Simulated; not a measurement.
# Single-point calculation, with input and output: Ta27CN26 (part 2 of 2)

Continued. System: Ta27CN26 (defect cell, 54 atoms in the cell). Method: DFT PBE, scalar-relativistic, plane waves, PAW, spin-polarised; cutoff 420 eV, 3×3×2 k-mesh, Gaussian smearing of 0.05 eV, collinear spins. The structure derives from an entry of the Crystallography Open Database.

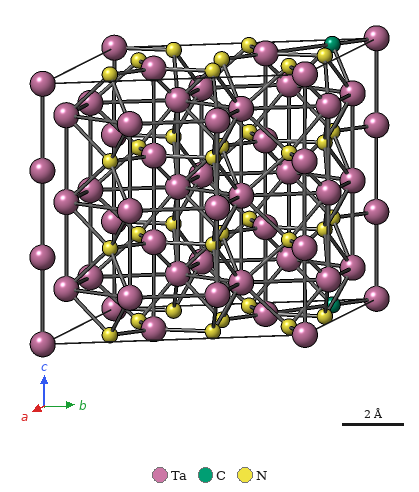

**Figure 1.** The structure as given in the input (ball-and-stick view of the cell of the calculation, seen slightly off an axis).

Output, continued:
```
--- Forces (eV/Å), atoms counted from 1 ---
  atom   1  Ta     0.01922630     0.00196828     0.00498084
  atom   2  Ta    -0.00970070     0.00016702     0.02235311
  atom   3  Ta    -0.01478267    -0.00227391    -0.01802474
  atom   4  Ta    -0.00772155    -0.00009190     0.00773078
  atom   5  Ta     0.00621274    -0.00099154     0.01325226
  atom   6  Ta     0.00769038    -0.00264842    -0.01139135
  atom   7  Ta    -0.00450894     0.00473008    -0.00139227
  atom   8  Ta     0.00247786    -0.00473152     0.01823262
  atom   9  Ta     0.00134387    -0.00057946    -0.01377862
  atom  10  Ta     0.00301676     0.00742512     0.00757521
  atom  11  Ta     0.00773316    -0.00056260    -0.00478308
  atom  12  Ta     0.00314758     0.00957937    -0.00709354
  atom  13  Ta    -0.00142438     0.00138403     0.00316675
  atom  14  Ta    -0.00282475    -0.00268022     0.00270941
  atom  15  Ta     0.00078935    -0.00074550    -0.00395082
  atom  16  Ta    -0.00147595     0.00085041     0.00047346
  atom  17  Ta    -0.00108766    -0.00055937     0.00196694
  atom  18  Ta     0.00236166     0.00352890    -0.00350753
  atom  19  Ta     0.00740820    -0.00475976     0.00402876
  atom  20  Ta     0.00004745    -0.00359568    -0.00138995
  atom  21  Ta     0.01034795    -0.00726426    -0.01296175
  atom  22  Ta     0.00226992     0.00184135     0.00932819
  atom  23  Ta     0.00500015     0.00470218    -0.00331551
  atom  24  Ta     0.00147512    -0.00036627    -0.01093720
  atom  25  Ta    -0.00704133    -0.00057275     0.00347962
  atom  26  Ta    -0.00805334     0.00216608     0.00436423
  atom  27  Ta    -0.00724181     0.00237736    -0.00558410
  atom  28  C     -0.02162916    -0.00353234     0.00563411
  atom  29  N      0.00008317    -0.00196916     0.00741867
  atom  30  N     -0.01041536     0.00276037     0.00898476
  atom  31  N     -0.00232060    -0.00153836    -0.00880671
  atom  32  N     -0.00558332     0.00059161     0.00160940
  atom  33  N     -0.00420664     0.00408698    -0.00322466
  atom  34  N      0.00026757    -0.00539395    -0.00320051
  atom  35  N     -0.00287212     0.00240540     0.00493194
  atom  36  N     -0.00420352    -0.00078800    -0.00843416
  atom  37  N      0.00252233    -0.00033680    -0.00645275
  atom  38  N     -0.00640816     0.00486049     0.00956198
  atom  39  N     -0.00028155     0.00215408    -0.00591010
  atom  40  N     -0.00400082     0.00436502    -0.01089261
  atom  41  N      0.00862195    -0.00140997     0.01714449
  atom  42  N      0.01061725    -0.00077415     0.00483348
  atom  43  N      0.00507276    -0.00242726    -0.00900267
  atom  44  N     -0.00125067     0.00535023     0.00133376
  atom  45  N     -0.00038856     0.00750164    -0.00618825
  atom  46  N     -0.00882058     0.00136136    -0.00706011
  atom  47  N      0.00664074     0.00411345     0.01621871
  atom  48  N      0.00701803     0.00397286     0.00052061
  atom  49  N      0.00973267     0.00423645    -0.01121364
  atom  50  N      0.00173848    -0.00719001     0.00566203
  atom  51  N      0.00572024    -0.00858813    -0.00384627
  atom  52  N      0.00507372    -0.00797985    -0.00640781
  atom  53  N     -0.00286957    -0.00576878     0.00649971
  atom  54  N     -0.00253616    -0.00836386    -0.00524505
  max |Σ_I F_I| component: 7.50e-6 eV/Å
--- Band table (eV; the first three rows and the last of 20) ---
  k-point 0 ↑: bands = ["-49.6000", "-49.5836", "-49.5834", "-49.5697", "-49.5690", "-49.5607", "-49.5541", "-49.5534", "-49.5411", "-49.5409", ... 87 levels left out ..., "-15.5321", "-15.5165", "-15.5139", "-15.5017", "-15.4931", "-15.4015", "-15.3657", "-15.2659", "-15.0172", "-15.0125", "-14.8929", "1.4500", "2.8266", "2.8312", "2.8819", "2.9390", "3.0352", "3.0858", "3.3421", "3.3467", "3.3473", "3.4040", "3.6232", "3.6270", "3.6314", "3.6332", "3.6470", "3.6528", "3.6552",
      "3.6686", "3.6849", "3.6877", "3.6997", "3.7468", "3.7560", "4.0724", "4.1255", "7.9364", "10.4156", "11.4773", "11.4819", "11.5550", "11.5702", "11.5844", "11.6232", "11.6304", "11.6314", "11.6319", "11.6480", "11.6483", "11.6857", "11.6941", "11.7444", "11.8165", "11.8354", "11.9365", "11.9616", "11.9829", "12.0033", "12.0780", "12.1508", "12.1530", "12.1933", "12.9317", "12.9338", "12.9357", "12.9457", "12.9730", "12.9899",
      "12.9994", "13.0064", "13.0611", "13.0828", "13.0928", "13.2037", "13.2549", "13.2565", "13.2844", "13.3635", "13.3641", "13.7205", "13.7221", "13.7229", "13.8369", "13.8673", "13.9199", "13.9250", "13.9652", "13.9817", "14.0080", "14.0374", "14.3017", "14.6772", "14.6883", "14.7160", "14.7175", "14.7523", "14.7542", "14.7601", "14.7760", "14.7917", "14.8390", "14.8462", "14.8973", "14.9793", "15.0341", "15.0778", "15.1713", "15.1776",
      "15.1808", "15.1816", "15.1828", "15.1853", "15.3261", "15.4235", "15.4798", "15.7366", "15.8665", "16.0200", "16.1845", "16.1951", "16.5876", "17.1740", "17.1815", "17.2921", "17.2968", "17.4175", "17.4390", "17.4570", "17.4588", "17.8149", "17.8156", "17.8368", "17.8500", "17.8509", "17.8690", "17.8771", "17.8876", "17.8930", "17.9070", "17.9111", "17.9434", "18.0599", "18.9189", "18.9244", "19.9679", "20.0432", "20.4009", "20.4042",
      "21.0189", "21.0775", "21.3143", "21.3164", "21.3397", "21.3731", "21.3797", "21.3854", "21.3907", "21.3943", "21.3951", "21.4189", "21.4323", "21.4628", "21.4713", "21.4811", "21.5495", "21.5652", "21.6719", "21.6853", "21.7195", "21.7472", "21.7850", "21.8707", "21.8758", "22.0020", "22.0165", "22.0180", "22.0305", "22.0415", "22.0696", "22.0886", "22.1094", "22.1336", "22.1516", "22.1808", "22.2186", "22.4102", "22.4796", "22.4842",
      "22.5213", "22.5399", "22.7612", "22.7691", "22.8534", "22.8540", "22.8583", "22.8949", "22.9084", "22.9092", "22.9659"]
  k-point 1 ↑: bands = ["-49.5927", "-49.5840", "-49.5767", "-49.5760", "-49.5673", "-49.5670", "-49.5612", "-49.5544", "-49.5540", "-49.5375", ... 87 levels left out ..., "-15.6099", "-15.5964", "-15.5924", "-15.4012", "-15.2657", "-15.1963", "-15.1911", "-15.1804", "-15.1775", "-15.1711", "-14.9920", "1.9139", "1.9804", "3.1044", "3.1150", "3.1165", "3.1173", "3.1538", "3.1562", "3.1629", "3.1785", "3.1920", "3.3462", "3.5178", "3.5540", "3.6228", "3.6323", "3.6344", "3.6840",
      "3.7608", "3.8596", "3.8675", "3.8855", "3.9409", "3.9812", "3.9860", "3.9869", "7.9547", "10.7651", "11.2769", "11.3080", "11.5757", "11.5781", "11.5851", "11.6097", "11.6114", "11.6362", "11.6511", "11.6644", "11.6658", "11.6678", "11.6911", "11.6925", "11.7161", "11.7833", "11.8084", "11.8134", "11.9572", "11.9728", "12.4465", "12.4666", "12.5102", "12.5286", "12.5698", "12.5749", "12.7399", "12.7457", "12.7832", "12.7999",
      "12.8015", "12.9285", "12.9949", "13.0696", "13.2087", "13.3183", "13.5018", "13.5321", "13.7340", "13.7379", "13.7431", "13.7438", "13.7533", "13.7763", "13.8102", "13.8356", "13.8678", "13.8824", "13.9197", "13.9546", "14.0662", "14.0715", "14.0946", "14.4011", "14.4115", "14.5220", "14.5473", "14.5704", "14.5907", "14.6671", "14.7442", "14.8764", "14.8856", "14.8891", "14.8901", "14.9038", "14.9049", "14.9396", "14.9649", "14.9697",
      "15.0956", "15.1824", "15.2469", "15.3540", "15.5043", "15.5221", "15.7460", "15.7471", "16.1794", "16.2197", "16.9009", "16.9119", "16.9236", "16.9343", "16.9479", "17.0832", "17.2144", "17.2239", "17.2415", "17.2509", "17.4708", "17.4823", "17.7558", "17.7626", "17.7661", "17.7687", "17.8171", "17.8694", "17.8870", "17.9269", "18.0662", "18.0877", "18.1292", "18.1464", "18.1579", "18.2673", "19.0573", "19.0613", "20.7991", "20.8277",
      "20.8468", "20.9001", "21.1869", "21.2011", "21.2017", "21.2077", "21.2199", "21.2275", "21.2339", "21.2539", "21.2661", "21.2689", "21.2890", "21.3571", "21.6016", "21.6090", "21.6125", "21.6274", "21.7210", "21.7281", "21.7536", "21.7662", "21.7769", "21.8161", "21.8477", "22.0094", "22.0499", "22.0908", "22.1425", "22.2816", "22.2999", "22.3103", "22.3790", "22.3933", "22.4060", "22.4136", "22.4427", "22.4797", "22.5407", "22.7922",
      "22.7938", "22.8000", "22.8193", "22.8244", "22.8389", "22.8416", "22.8681", "22.9060", "22.9532", "23.0812", "23.0818"]
  k-point 2 ↑: bands = ["-49.5978", "-49.5912", "-49.5763", "-49.5708", "-49.5678", "-49.5611", "-49.5575", "-49.5494", "-49.5467", "-49.5443", ... 87 levels left out ..., "-15.5254", "-15.5115", "-15.5108", "-15.4999", "-15.4884", "-15.4058", "-15.3636", "-15.2680", "-15.0169", "-15.0127", "-14.8928", "1.6813", "2.2715", "2.6238", "2.9962", "3.1113", "3.1312", "3.2676", "3.2811", "3.3145", "3.3271", "3.4029", "3.6202", "3.6218", "3.6417", "3.6512", "3.6535", "3.6616", "3.6734",
      "3.6779", "3.6854", "3.6903", "3.7131", "3.8628", "3.8899", "3.9012", "4.0618", "7.9346", "10.6544", "11.0815", "11.1483", "11.3140", "11.3170", "11.3282", "11.3832", "11.4725", "11.4906", "11.5581", "11.6751", "11.7019", "11.8130", "11.9102", "11.9324", "11.9542", "12.1296", "12.1437", "12.2214", "12.2322", "12.2662", "12.2732", "12.3059", "12.4378", "12.5361", "12.5476", "12.5842", "12.6368", "12.8037", "12.8207", "12.8837",
      "12.8857", "12.9727", "12.9788", "13.0803", "13.1182", "13.2258", "13.2406", "13.3725", "13.4351", "13.5289", "13.5575", "13.7223", "13.7487", "13.7871", "13.8397", "13.9122", "13.9414", "13.9670", "13.9839", "14.0036", "14.0371", "14.0385", "14.1092", "14.2300", "14.2374", "14.5134", "14.5445", "14.6296", "14.6715", "14.7710", "14.7793", "14.8914", "14.9698", "14.9781", "15.0209", "15.0398", "15.0820", "15.1365", "15.1693", "15.2290",
      "15.2861", "15.3359", "15.4153", "15.4842", "15.5657", "15.5697", "15.6610", "15.7175", "15.8332", "15.9123", "16.1716", "16.2729", "16.3198", "16.8399", "17.0146", "17.0438", "17.2315", "17.2925", "17.3118", "17.3837", "17.4023", "17.4518", "17.4828", "17.5967", "17.5987", "17.7916", "17.7965", "17.8778", "17.9802", "18.0538", "18.6388", "18.7284", "18.7442", "18.7699", "18.8267", "19.6447", "19.7250", "20.1339", "20.5841", "20.6308",
      "20.6951", "20.8215", "20.8382", "20.8458", "20.8640", "20.9308", "20.9622", "20.9766", "20.9829", "21.0155", "21.0236", "21.0774", "21.2241", "21.2300", "21.2506", "21.2814", "21.4139", "21.6862", "21.7227", "21.7374", "21.7487", "21.8631", "21.9011", "21.9165", "21.9405", "21.9547", "21.9816", "22.0133", "22.1283", "22.1441", "22.2046", "22.2165", "22.2350", "22.2615", "22.2823", "22.3038", "22.4058", "22.4075", "22.4379", "22.6170",
      "22.6965", "22.7307", "22.8003", "22.8221", "22.8326", "22.8619", "22.8810", "22.8923", "23.0606", "23.0638", "23.0993"]
  k-point 9 ↓: bands = ["-49.5923", "-49.5828", "-49.5771", "-49.5764", "-49.5690", "-49.5683", "-49.5608", "-49.5526", "-49.5512", "-49.5436", ... 87 levels left out ..., "-15.6131", "-15.5937", "-15.5907", "-15.4033", "-15.2705", "-15.1956", "-15.1904", "-15.1796", "-15.1769", "-15.1704", "-14.9915", "2.1153", "2.1671", "2.6271", "2.6808", "2.9281", "2.9311", "3.1599", "3.2207", "3.2541", "3.3336", "3.4815", "3.4874", "3.4884", "3.5744", "3.7111", "3.7203", "3.7873", "3.7896",
      "3.8082", "3.8224", "3.8328", "3.8359", "3.8582", "3.9273", "3.9476", "3.9792", "7.9723", "10.8276", "11.1229", "11.1467", "11.1623", "11.2026", "11.3577", "11.3719", "11.4806", "11.4876", "11.5527", "11.5573", "11.8753", "11.9522", "11.9675", "12.0151", "12.0695", "12.0720", "12.0784", "12.1426", "12.1662", "12.1785", "12.2114", "12.2736", "12.3563", "12.4124", "12.4640", "12.5493", "12.6500", "12.6755", "12.8154", "12.8583",
      "12.8791", "12.9031", "13.3103", "13.3155", "13.3921", "13.3940", "13.5291", "13.5415", "13.5763", "13.6227", "13.6688", "13.6731", "13.6742", "13.6984", "13.8252", "13.8504", "13.8515", "13.9527", "13.9643", "13.9686", "13.9971", "14.0017", "14.0162", "14.0434", "14.1359", "14.1723", "14.2819", "14.3708", "14.5756", "14.6318", "14.6805", "14.7916", "14.8362", "14.9012", "14.9054", "15.0561", "15.0802", "15.2439", "15.3320", "15.3687",
      "15.3728", "15.4360", "15.4468", "15.4778", "15.5700", "15.6370", "15.6385", "15.7621", "16.1584", "16.1882", "16.5932", "16.6673", "16.7665", "16.9067", "16.9128", "16.9875", "17.0436", "17.1089", "17.2797", "17.2980", "17.5334", "17.6085", "17.6117", "17.7404", "17.7530", "17.8484", "17.8680", "17.8960", "17.9034", "17.9311", "18.0546", "18.0925", "18.1040", "18.1460", "18.4362", "18.6568", "19.6642", "19.6778", "20.2978", "20.5297",
      "20.5459", "20.6243", "20.6280", "20.7708", "20.9080", "20.9246", "20.9381", "20.9899", "20.9902", "21.0620", "21.1636", "21.1803", "21.3952", "21.4820", "21.5078", "21.5312", "21.5555", "21.6477", "21.6649", "21.6756", "21.7187", "21.7384", "21.7916", "21.7999", "21.8324", "21.9252", "21.9725", "22.0581", "22.0741", "22.1084", "22.1119", "22.2033", "22.2674", "22.3728", "22.3772", "22.4085", "22.4690", "22.6638", "22.6667", "22.7152",
      "22.7643", "22.7780", "22.8190", "22.9381", "23.0366", "23.0569", "23.0921", "23.1228", "23.1256", "23.1581", "23.1833"]
--- Löwdin populations: 54 sites ---
  site symbol       q [e]    m [muB]
     0     Ta     12.4115     0.0000
     1     Ta     12.3715    -0.0000
     2     Ta     12.3712    -0.0000
     3     Ta     12.3776     0.0000
     4     Ta     12.3760    -0.0000
     5     Ta     12.3756    -0.0000
     6     Ta     12.3936     0.0000
     7     Ta     12.3752    -0.0000
     8     Ta     12.3748    -0.0000
     9     Ta     12.1347    -0.0000
    10     Ta     12.1428     0.0000
    11     Ta     12.1349     0.0000
    12     Ta     12.1391    -0.0000
    13     Ta     12.1443     0.0000
    14     Ta     12.1393     0.0000
    15     Ta     12.1549     0.0000
    16     Ta     12.1394    -0.0000
    17     Ta     12.1549     0.0000
    18     Ta     12.1548     0.0000
    19     Ta     12.1394    -0.0000
    20     Ta     12.1550     0.0000
    21     Ta     12.1346    -0.0000
    22     Ta     12.1428     0.0000
    23     Ta     12.1350     0.0000
    24     Ta     12.1392    -0.0000
    25     Ta     12.1443     0.0000
    26     Ta     12.1393     0.0000
    27      C      4.7800     0.0000
    28      N      5.6811     0.0000
    29      N      5.6812     0.0000
    30      N      5.6825    -0.0000
    31      N      5.6835     0.0000
    32      N      5.6835     0.0000
    33      N      5.6815    -0.0000
    34      N      5.6837    -0.0000
    35      N      5.6838     0.0000
    36      N      5.6716     0.0000
    37      N      5.6854     0.0000
    38      N      5.6854     0.0000
    39      N      5.6820    -0.0000
    40      N      5.6832     0.0000
    41      N      5.6832     0.0000
    42      N      5.6747     0.0000
    43      N      5.6856     0.0000
    44      N      5.6856     0.0000
    45      N      5.6819    -0.0000
    46      N      5.6831     0.0000
    47      N      5.6831     0.0000
    48      N      5.6746     0.0000
    49      N      5.6856     0.0000
    50      N      5.6856     0.0000
    51      N      5.6717     0.0000
    52      N      5.6854     0.0000
    53      N      5.6855     0.0000
  spilling = 0.005135 (of n_electrons = 485.000000)
--- Bader charges: 54 sites ---
  site symbol  charge [e]  shift [e]    m [muB]
     0     Ta      1.2707     0.0018     0.0000
     1     Ta      1.2757     0.0026     0.0000
     2     Ta      1.2761     0.0026     0.0000
     3     Ta      1.2736     0.0025     0.0000
     4     Ta      1.2788     0.0026     0.0000
     5     Ta      1.2799     0.0026     0.0000
     6     Ta      1.2579     0.0029     0.0000
     7     Ta      1.2834     0.0026     0.0000
     8     Ta      1.2841     0.0026     0.0000
     9     Ta      1.8685     0.0002     0.0000
    10     Ta      1.8641     0.0002     0.0000
    11     Ta      1.8675     0.0002     0.0000
    12     Ta      1.8670     0.0002     0.0000
    13     Ta      1.8633     0.0001     0.0000
    14     Ta      1.8659     0.0002     0.0000
    15     Ta      1.8580     0.0004     0.0000
    16     Ta      1.8745     0.0001     0.0000
    17     Ta      1.8578     0.0004     0.0000
    18     Ta      1.8584     0.0004     0.0000
    19     Ta      1.8746     0.0001     0.0000
    20     Ta      1.8578     0.0004     0.0000
    21     Ta      1.8686     0.0002     0.0000
    22     Ta      1.8640     0.0002     0.0000
    23     Ta      1.8673     0.0002     0.0000
    24     Ta      1.8666     0.0002     0.0000
    25     Ta      1.8633     0.0001     0.0000
    26     Ta      1.8660     0.0002     0.0000
    27      C     -1.7643     0.0010     0.0000
    28      N     -1.6623     0.0009     0.0000
    29      N     -1.6623     0.0009     0.0000
    30      N     -1.6628     0.0009     0.0000
    31      N     -1.6661     0.0010     0.0000
    32      N     -1.6660     0.0010     0.0000
    33      N     -1.6656     0.0010     0.0000
    34      N     -1.6661     0.0009     0.0000
    35      N     -1.6659     0.0009     0.0000
    36      N     -1.6578     0.0011     0.0000
    37      N     -1.6662     0.0009     0.0000
    38      N     -1.6662     0.0009     0.0000
    39      N     -1.6674     0.0010     0.0000
    40      N     -1.6661     0.0009     0.0000
    41      N     -1.6660     0.0009     0.0000
    42      N     -1.6631     0.0010     0.0000
    43      N     -1.6667     0.0009     0.0000
    44      N     -1.6666     0.0009     0.0000
    45      N     -1.6672     0.0010     0.0000
    46      N     -1.6661     0.0009     0.0000
    47      N     -1.6660     0.0009     0.0000
    48      N     -1.6630     0.0010     0.0000
    49      N     -1.6666     0.0009     0.0000
    50      N     -1.6666     0.0009     0.0000
    51      N     -1.6578     0.0011     0.0000
    52      N     -1.6664     0.0009     0.0000
    53      N     -1.6663     0.0009     0.0000
  estimated error of the sums over rays = 1.0e-3 e
```

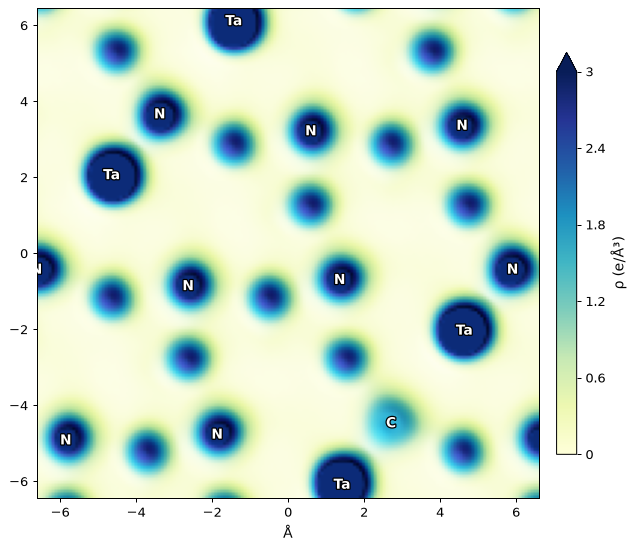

**Figure 2.** Valence pseudo-density on the (111) plane of the calculation cell. Ta–N (2.05 Å): ρ at the midpoint is about 0.87 e/Å³. Ta–C (2.07 Å): ρ is about 0.9 e/Å³ halfway. Away from the nuclei the density in this plane falls to 0.11 e/Å³ at its lowest. In a PAW calculation such maps are meaningful between the atoms, not at the nuclei.

Run time: the run behind this (54 atoms in its input) took 8.1 min of wall time on 8 threads of Arm Neoverse N1, with a peak memory of 7.6 GiB. Launch command: `dft run input.yaml --threads 8 --pin off --max-ram 16384MiB --backend cpu --events-out ev --progress --plain --runs-dir out`. The host was shared with other jobs. The program was a development build.
